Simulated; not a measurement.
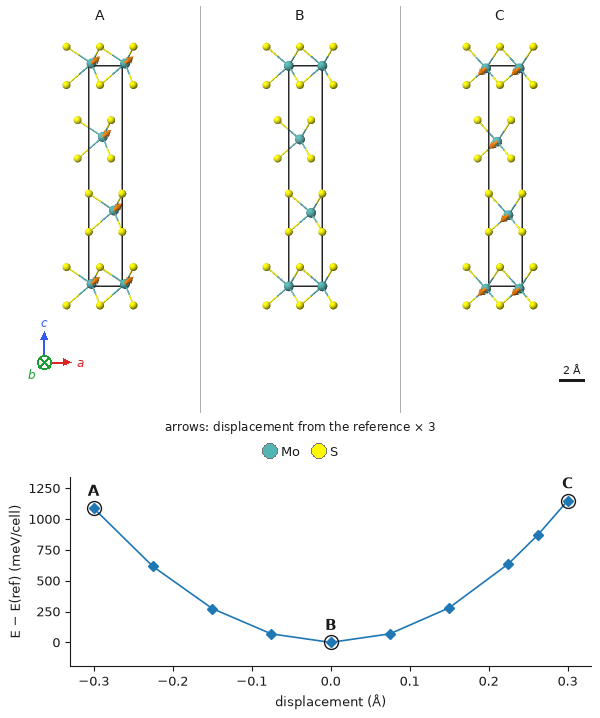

Solid MoS₂ (R3m): the whole Mo sublattice is shifted rigidly, towards the nearest copy of atom 2 (S) at 2.399 Å, all else fixed. The lettered frames are marked on the plot. A ball-and-stick model of the conventional cell (3 times the calculation's cell), seen along the b axis. Orange arrows: displacements from the reference. Lengths and directions refer to the drawn axes.

These are results of DFT PBE+D3(BJ), scalar-relativistic, plane waves, PAW, not measurements. Set-up: plane-wave cutoff 420 eV; k-point mesh 12 × 12 × 12; occupations gaussian; smearing width 0.05 eV; no spin polarisation. Energies (free energies at the smearing named) are counted from the relaxed crystal.

**What does the scan show?**

Of the computed points the lowest is at the displacement 0.00 Å, 0 meV/cell. At the ends of the scan the energy is 1088 meV/cell (−0.30 Å) and 1148 meV/cell (0.30 Å). A fit over the points gives a curvature at zero of about 25 eV/Å² per cell. The well is nearly symmetric. At the highest point the shortest interatomic distance is 2.10 Å, against 2.40 Å in the reference. The distortion takes the space group from R3m to Cm.

The computed points:

```tsv
displacement (Å)	E − E(ref) (meV/cell)
−0.3000	1088
−0.2250	616
−0.1500	275
−0.0750	69
0.0000	0
0.0750	70
0.1500	280
0.2250	637
0.2625	872
0.3000	1148
```

Time and hardware: 10 of the runs behind this (PBE+D3(BJ) single point; inputs of 3 atoms) needed 6.6 to 24 s of wall time each (median 16 s), on one thread of Intel Xeon 6975P-C (Granite Rapids). Launch command: `dft run input.yaml --threads 1 --pin off --max-ram 2560MiB --backend cpu --events-out ev --progress --plain --runs-dir out`. The hosts were shared, so the times are rough. The program was a development build.
